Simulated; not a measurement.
# Calculations on Cu

**1. Relaxation**

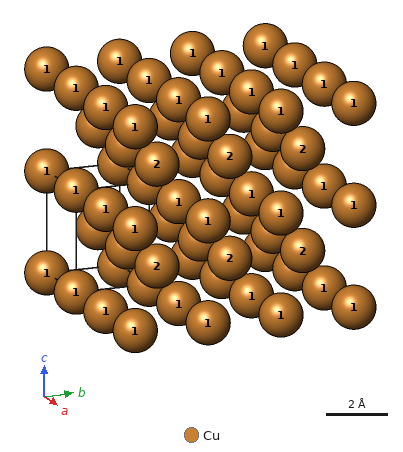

Starting structure of a crystal of Cu (set up in I4/mmm). A spheres-only model of the cell of the calculation, repeated 3 × 3 × 2 with one cell outlined, seen slightly off an axis.

Case: uniaxial strain along c of -4.0 %; a, b and atoms relaxed.

Level of theory: DFT PBE, scalar-relativistic, plane waves, PAW.

Input file:
```yaml
crystal:
  lattice:
    - [1.8330504193, 1.8330504193, 0.0]
    - [-1.8330504193, 1.8330504193, 0.0]
    - [0.0, 0.0, 3.4846106982]
  atoms:
    - { symbol: Cu, position: [0.0, 0.0, 0.0] }
    - { symbol: Cu, position: [0.5, 0.5, 0.5] }
basis:
  ecutwfc: 420
kpoints:
  mp_grid: { grid: [20, 20, 14] }
hamiltonian:
  xc: pbe
scf:
  occupations: { method: gaussian, width: 0.1 }
output:
  forces: true
  stress: true
  eigenvalues: true
relax:
  adjacent_minimum: "off"
  f_tol: 0.008
  max_steps: 40
  cell: { stress_tol: 0.015, fix: [c, angles] }
```

Command:
```bash
dft run input.yaml --threads 1 --pin off --max-ram 2560MiB --backend cpu --events-out ev --progress --plain --runs-dir out
```

Question: Predict the outcome.

Answer: No atom moves by more than 0.005 Å relative to the cell. The volume changes by +1.5 %, with a = b 2.592 → 2.612 Å (+0.8 %), c unchanged at 3.485 Å. Some distances before and after: Cu1–Cu1 2.592 → 2.612 Å, Cu1–Cu2 2.529 → 2.539 Å. The space group stays I4/mmm (No. 139). The energy falls by 1.3 meV per atom in 4 accepted moves (6 points after the start). All forces vanish by symmetry, so only the cell relaxes. The pressure goes from 3.15 to 0.86 GPa. The SCF was repeated twice at an unchanged geometry on a basis and grid sized afresh for the cell, which shifted the energy by 0.1 meV per atom at most. Cost: 2.2 min on 1 thread of AMD EPYC 7R43 64-Core Processor (Zen 3), on a shared host, peak memory 0.57 GiB.

Step by step:

```csv
step,"E − E(0), meV/atom","pressure, GPa","volume, Å³/atom",note
0,0.00,3.15,11.709,
1,-0.85,2.10,11.790,
2,-1.17,0.90,11.887,
3,-1.17,0.85,11.891,
4,-1.30,0.84,11.891,"same geometry, new basis"
5,-1.31,0.86,11.889,
6,-1.30,0.86,11.889,"same geometry, new basis"
```

**2. Relaxation**

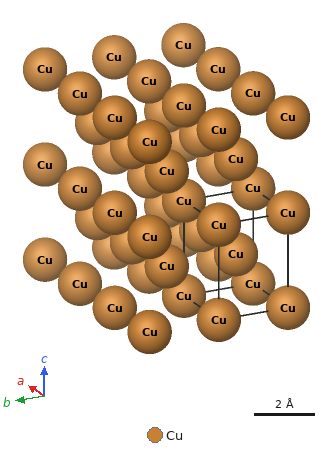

This is the input geometry for a relaxation of crystalline Cu (set up in I4/mmm). A spheres-only model of the cell of the calculation, repeated 3 × 2 × 2 with one cell outlined, seen from a free direction.

Case: uniaxial strain along c of -6.0 %; a, b and atoms relaxed.

Method: DFT PBE, scalar-relativistic, plane waves, PAW.

Input file:
```yaml
crystal:
  lattice:
    - [1.8421249264, 1.8421249264, 0.0]
    - [-1.8421249264, 1.8421249264, 0.0]
    - [0.0, 0.0, 3.412014642]
  atoms:
    - { symbol: Cu, position: [0.0, 0.0, 0.0] }
    - { symbol: Cu, position: [0.5, 0.5, 0.5] }
basis:
  ecutwfc: 420
kpoints:
  mp_grid: { grid: [20, 20, 14] }
hamiltonian:
  xc: pbe
scf:
  occupations: { method: gaussian, width: 0.1 }
output:
  forces: true
  stress: true
  eigenvalues: true
relax:
  adjacent_minimum: "off"
  f_tol: 0.008
  max_steps: 40
  cell: { stress_tol: 0.015, fix: [c, angles] }
```

Run as
```bash
dft run input.yaml --threads 1 --pin off --max-ram 2560MiB --backend cpu --events-out ev --progress --plain --runs-dir out
```

Question: What does the optimiser find from here?

Answer: After 4 accepted moves (6 points after the start) the energy has fallen by 3.6 meV per atom. All forces vanish by symmetry, so only the cell relaxes. Pressure: 5.01 GPa at the start and 1.11 GPa at the end. The SCF was repeated twice at an unchanged geometry on a basis and grid sized afresh for the cell, which shifted the energy by 0.2 meV per atom at most. The atoms keep their places relative to the cell (all moves are under 0.005 Å). The volume changes by +2.6 %, with a = b 2.605 → 2.638 Å (+1.3 %), c unchanged at 3.412 Å. Among the contacts that change: Cu1–Cu1 2.605 → 2.638 Å, Cu1–Cu2 2.511 → 2.528 Å. The space group stays I4/mmm (No. 139).

Step by step:

```tsv
step	E − E(0), meV/atom	pressure, GPa	volume, Å³/atom	note
0	0.00	5.01	11.578	
1	-2.37	3.23	11.710	
2	-3.34	1.23	11.867	
3	-3.34	1.11	11.877	
4	-3.55	1.08	11.877	same geometry, new basis
5	-3.55	1.11	11.874	
6	-3.55	1.11	11.874	same geometry, new basis
```

After the run, drawn alike:

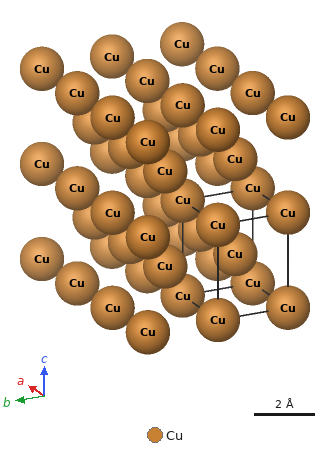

**3. A change**

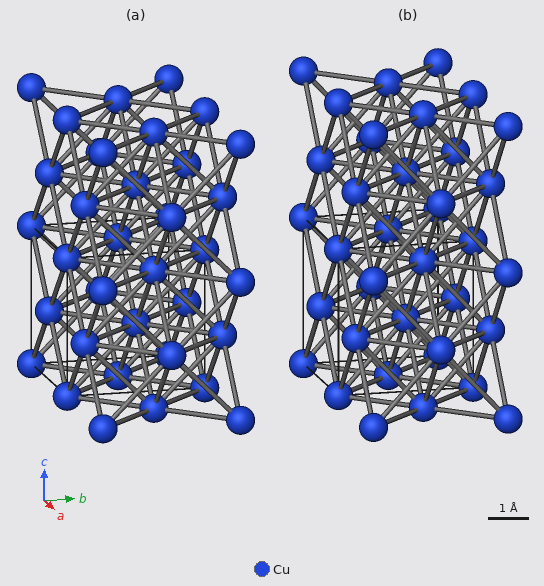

Left: a crystal of Cu (set up in Fm-3m). Right: the same structure after one change, at the same scale. Style: ball-and-stick. Shown: the conventional cell (2 times the calculation's cell), repeated 2 × 1 × 2 with one cell outlined, slightly off an axis. Lengths and directions refer to the drawn axes.

Theory: DFT PBE, scalar-relativistic, plane waves, PAW. (plane-wave cutoff 420 eV; k-point mesh 20 × 20 × 14; occupations gaussian; smearing width 0.1 eV; no spin polarisation)

What was changed?

Answer. Uniaxial strain along c, +6.0 %, is applied. The a and b axes and the atoms are relaxed.

What does the change do?

Answer. The volume changes by +1.6 %, with a = b 3.630 → 3.553 Å (−2.1 %), c 3.630 → 3.848 Å (+6.0 %). The atoms keep their places relative to the cell (all moves are under 0.005 Å). Among the bonded contacts that change: Cu–Cu 2.567 → 2.513 to 2.619 Å. The space group (tolerance 0.01 Å) goes from Fm-3m (No. 225) to I4/mmm (No. 139). It costs 12.6 meV per atom. Pressure: 0.0 GPa before, −1.9 GPa after. The principal stresses (compression positive) are −5.6 GPa along c and none across it.
